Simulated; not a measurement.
# MoS2: single-point calculation (part 2 of 2)

Continued. System: MoS2 (slab, 21 atoms in the cell). Method: DFT PBEsol, scalar-relativistic, plane waves, PAW, no spin polarisation; cutoff 420 eV, 5×4×1 k-mesh, Gaussian smearing of 0.05 eV. The structure derives from an entry of the Crystallography Open Database. It belongs to a series of runs on one base structure; here: (1 1 0) slab cut from the bulk.

Output, continued:
```
  k-point 1: bands = ["-59.1138", "-59.1137", "-59.0265", "-59.0133", "-58.8972", "-58.8370", "-58.8362", "-33.4070", "-33.3835", "-33.3328", "-33.2691", "-33.2566", "-33.2474", "-33.2451", "-33.2110", "-33.1840", "-33.1837", "-33.1455", "-33.1391", "-33.1056", "-33.0715", "-33.0147", "-33.0024", "-33.0006", "-32.9554", "-32.9440", "-32.9166", "-32.8677", "-12.3078", "-11.7136", "-11.0468", "-10.9626", "-10.7750", "-10.4669", "-10.3977", "-10.3499", "-10.2795", "-10.2288", "-9.7928", "-9.7473", "-9.4854", "-9.4775", "-3.9890", "-3.8955", "-3.6004", "-3.5743", "-3.4765", "-3.2532", "-3.2088", "-3.0925", "-2.9433", "-2.6590", "-2.5542", "-2.3364", "-2.1091", "-2.0949", "-1.9664", "-1.8634", "-1.7703", "-1.5192", "-1.4525", "-1.4072", "-1.3198", "-1.3090", "-1.1498", "-1.0643", "-0.9969", "-0.8819", "-0.6854", "-0.6450", "-0.6248", "-0.4849", "-0.3179", "-0.1276", "-0.1269", "-0.1207", "-0.0508", "-0.0169", "0.1642", "0.4572", "0.5226", "0.5772", "1.0975", "1.1763", "1.4079", "1.4329", "1.6433", "1.8228", "1.8230", "2.1991", "2.2635", "2.5851", "2.5929", "2.7557", "2.7938", "3.2080", "3.4143", "3.8681", "3.9596", "4.1072", "4.1616", "4.3715", "4.5114", "4.5364", "4.6367", "4.6703", "4.8245", "4.8516", "4.8882", "4.9519", "5.0552", "5.2228"]
  k-point 2: bands = ["-59.1138", "-59.1137", "-59.0265", "-59.0133", "-58.8972", "-58.8370", "-58.8362", "-33.4070", "-33.3835", "-33.3328", "-33.2691", "-33.2566", "-33.2475", "-33.2451", "-33.2110", "-33.1840", "-33.1837", "-33.1455", "-33.1391", "-33.1056", "-33.0715", "-33.0147", "-33.0024", "-33.0006", "-32.9554", "-32.9440", "-32.9166", "-32.8677", "-12.1928", "-11.6041", "-11.2221", "-10.9188", "-10.8748", "-10.5525", "-10.4221", "-10.3296", "-10.2563", "-10.2383", "-9.7671", "-9.7224", "-9.5387", "-9.5272", "-4.0298", "-3.5859", "-3.5630", "-3.4163", "-3.2933", "-3.2120", "-3.0629", "-3.0449", "-2.6840", "-2.6554", "-2.5135", "-2.3686", "-2.1903", "-2.0627", "-2.0374", "-1.8570", "-1.8148", "-1.6808", "-1.6556", "-1.3959", "-1.3808", "-1.2760", "-1.2293", "-1.1245", "-1.0488", "-0.9243", "-0.9076", "-0.6936", "-0.6449", "-0.6078", "-0.4087", "-0.2412", "-0.1305", "-0.0899", "-0.0473", "0.0251", "0.0342", "0.3986", "0.4388", "0.6033", "1.0733", "1.2415", "1.3787", "1.4155", "1.6816", "1.7188", "1.8281", "2.2026", "2.3058", "2.6847", "2.7438", "2.7578", "2.7723", "3.2112", "3.4485", "3.8911", "4.1721", "4.3114", "4.4176", "4.4195", "4.4977", "4.5390", "4.5429", "4.6627", "4.7552", "4.8081", "4.8877", "4.9235", "4.9543", "5.2598"]
  k-point 10: bands = ["-59.1133", "-59.1133", "-59.0241", "-59.0127", "-58.8993", "-58.8380", "-58.8370", "-33.4382", "-33.4044", "-33.2843", "-33.2610", "-33.2440", "-33.2427", "-33.2071", "-33.2038", "-33.1824", "-33.1737", "-33.1643", "-33.1306", "-33.0796", "-33.0515", "-33.0329", "-33.0146", "-33.0065", "-33.0032", "-33.0009", "-32.8976", "-32.8616", "-11.6757", "-11.2349", "-11.2129", "-10.9260", "-10.8079", "-10.7303", "-10.6895", "-10.5062", "-10.4461", "-10.3620", "-9.9859", "-9.9330", "-9.5369", "-9.5348", "-3.9309", "-3.8497", "-3.6233", "-3.3289", "-3.1890", "-3.0535", "-3.0223", "-2.9286", "-2.8546", "-2.4793", "-2.4081", "-2.2639", "-2.1977", "-2.1594", "-1.9944", "-1.8088", "-1.7812", "-1.6488", "-1.6263", "-1.5344", "-1.4908", "-1.3586", "-1.3291", "-1.2676", "-1.1947", "-0.8493", "-0.5335", "-0.4720", "-0.4272", "-0.1623", "-0.1215", "-0.0480", "0.0277", "0.0434", "0.2017", "0.3008", "0.3258", "0.5604", "0.6260", "0.7036", "0.8065", "0.8245", "1.0380", "1.2173", "1.2471", "1.7618", "1.8191", "1.8837", "1.9205", "2.6680", "2.6980", "2.9132", "2.9153", "3.2724", "3.3170", "3.7319", "3.7780", "4.1065", "4.1118", "4.2900", "4.3140", "4.4003", "4.4494", "4.5230", "4.5329", "4.6930", "4.8853", "5.2220", "5.3224", "5.4998"]
```

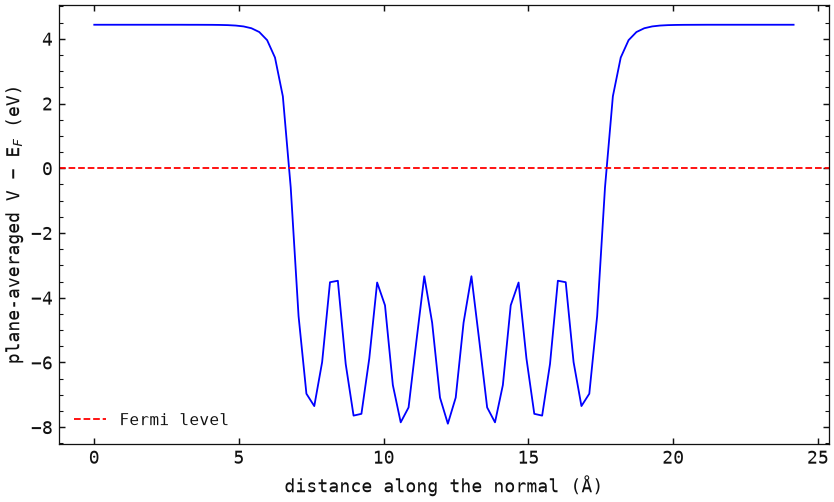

**Figure 1.** Plane average of the electrostatic potential energy of an electron across the cell, from the Fermi level. The vacuum level lies 4.44 eV above the Fermi level.

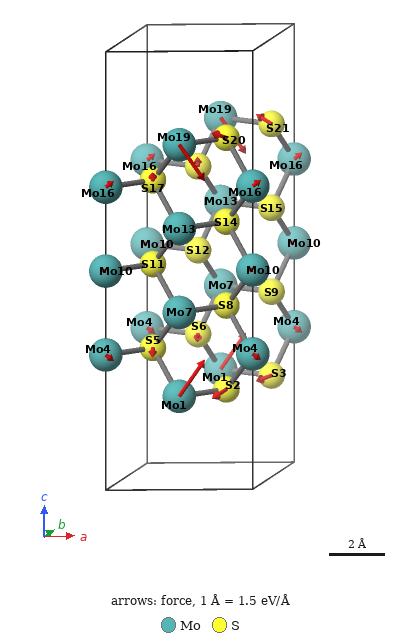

**Figure 2.** Forces on the atoms as red arrows (ball-and-stick view of the cell of the calculation, with the vacuum cut short, seen slightly off an axis; atoms are numbered from 1 in the order of the input); the smallest are left out. The largest act on Mo1, Mo19 (2.51 eV/Å); S2, S20 (1.22 eV/Å); S3, S21 (1.20 eV/Å). The geometry is not a stationary point of this energy.

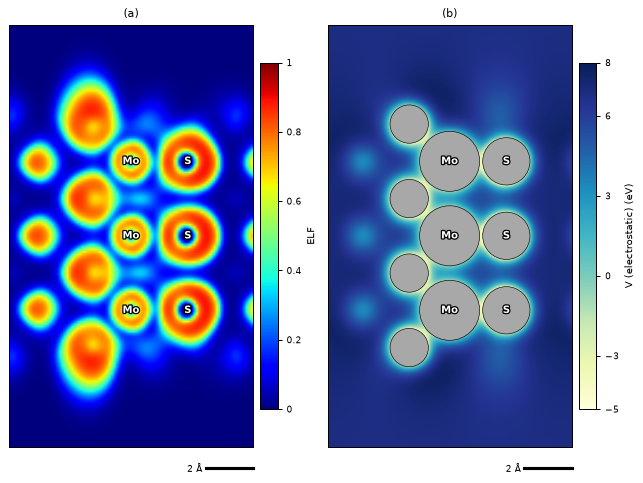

**Figure 3.** (a) electron localisation function; (b) electrostatic potential (local pseudopotential plus Hartree) felt by an electron on the (11̄0) plane of the calculation cell, a cut from vacuum to vacuum. Grey discs, where drawn, cover atomic cores. Mo–S (2.39 Å): the ELF is about 0.45 at the midpoint. The strong features right at Mo lie inside the PAW spheres (semicore, d or f shells) and say nothing about bonding. The fields are those of the smooth PAW valence density.

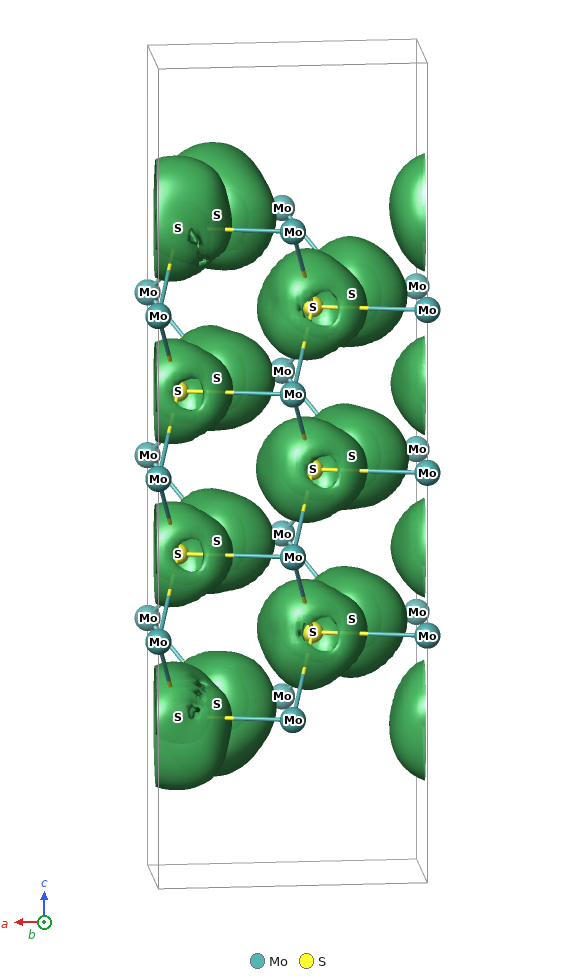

**Figure 4.** Isosurface of the ELF at 0.75 (green), seen at an oblique angle. Only the valence region is drawn (cores and ρ < 0.01 e/Å³ removed). Sticks mark near contacts. Along the contacts the grid gives the following. Mo–S (2.39 Å): the ELF is about 0.45 at the midpoint.

This output came from the following input.

Input:
```yaml
crystal:
  lattice:
    - [5.444044967, 0.0, 0.0]
    - [1.8146816557, 6.2832907236, 0.0]
    - [0.0, 0.0, 24.4293624816]
  atoms:
    - { symbol: Mo, position: [0.5000016706, 0.9999949882, 0.3070076023] }
    - { symbol: S, position: [0.7506879075, 0.2479362775, 0.3070076023] }
    - { symbol: S, position: [0.9160104219, 0.7519687343, 0.3070076023] }
    - { symbol: Mo, position: [1.6706e-06, 0.9999949882, 0.3713384015] }
    - { symbol: S, position: [0.2506879075, 0.2479362775, 0.3713384015] }
    - { symbol: S, position: [0.4160104219, 0.7519687343, 0.3713384015] }
    - { symbol: Mo, position: [0.5000016706, 0.9999949882, 0.4356692008] }
    - { symbol: S, position: [0.7506879075, 0.2479362775, 0.4356692008] }
    - { symbol: S, position: [0.9160104219, 0.7519687343, 0.4356692008] }
    - { symbol: Mo, position: [1.6706e-06, 0.9999949882, 0.5] }
    - { symbol: S, position: [0.2506879075, 0.2479362775, 0.5] }
    - { symbol: S, position: [0.4160104219, 0.7519687343, 0.5] }
    - { symbol: Mo, position: [0.5000016706, 0.9999949882, 0.5643307992] }
    - { symbol: S, position: [0.7506879075, 0.2479362775, 0.5643307992] }
    - { symbol: S, position: [0.9160104219, 0.7519687343, 0.5643307992] }
    - { symbol: Mo, position: [1.6706e-06, 0.9999949882, 0.6286615985] }
    - { symbol: S, position: [0.2506879075, 0.2479362775, 0.6286615985] }
    - { symbol: S, position: [0.4160104219, 0.7519687343, 0.6286615985] }
    - { symbol: Mo, position: [0.5000016706, 0.9999949882, 0.6929923977] }
    - { symbol: S, position: [0.7506879075, 0.2479362775, 0.6929923977] }
    - { symbol: S, position: [0.9160104219, 0.7519687343, 0.6929923977] }
basis:
  ecutwfc: 420
kpoints:
  mp_grid: { grid: [5, 4, 1] }
hamiltonian:
  xc: pbesol
scf:
  occupations: { method: gaussian, width: 0.05 }
output:
  forces: true
  stress: true
  eigenvalues: true
  write_density: true
  write_potential: true
  elf: true
  volumetric_format: npy
efield:
  axis: 3
  dipole_correction: true
  ramp_width: 0.04
```

Launched with:
```bash
dft run input.yaml --threads 2 --pin off --max-ram 5120MiB --backend cpu --events-out ev --progress --plain --runs-dir out
```

Summary:

```csv
quantity,value
outcome,converged
electrons treated,182
free energy,−46681.7769 eV
"vacuum level above the Fermi level, top face",4.44 eV
"vacuum level above the Fermi level, bottom face",4.43 eV
Fermi energy,2.372 eV
gap on the k-point mesh,0.14 eV
work function (upper face),4.44 eV
largest force (length of the vector),2.507 eV/Å
hardware,"2 threads of AMD EPYC (Zen 5), 32 GiB of memory available, shared host"
wall time,24 s (CPU time 48 s)
peak memory,1.8 GiB
```

Remarks:

The program warns: the exchange-correlation potential is rough where the density is thin.
